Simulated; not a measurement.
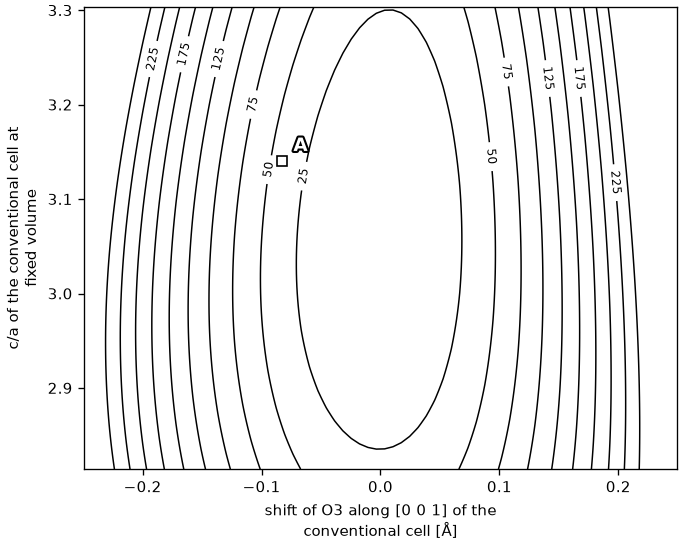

SnO2 (P6_3/mmc, No. 194; 6 atoms in the cell). The energy is mapped over a free internal coordinate and the cell. First axis: shift of O3 along [0 0 1] of the conventional cell, Cartesian (0 0 1), its symmetry partners moved as symmetry demands (measured in the relaxed cell). Second axis: c/a of the conventional cell at fixed volume. Nothing is relaxed (all other coordinates fixed). The scan uses a 7 × 7 grid. Points are written as (first, second). All energies are given in meV/atom relative to the lowest grid point. The band gap closes in part of the range. The calculation used DFT LDA+D3(BJ), scalar-relativistic, plane waves, PAW. Settings: cutoff 520 eV, k-mesh 12×12×4 in the order of the run's cell vectors, gaussian smearing 0.05 eV, no spin polarisation.

Drawn: contour lines labelled in meV/atom (none above 250), the point A. Between grid points the surface is interpolated.

### Which way does the force act at A, and how strong is it?

A, at (−0.083 Å, 3.140), is not a stationary point. The computed force is 880 meV/atom for each Å towards larger values of the first coordinate and 121 meV/atom for each unit towards smaller values of the second coordinate.

Cost: the run behind this (6 atoms in its input) needed 18 min on one thread of Arm Neoverse N1. The command was `dft run input.yaml --threads 1 --pin off --max-ram 2048MiB --backend cpu --events-out ev --progress --plain --runs-dir out`. The host was shared, and the program was a development build.
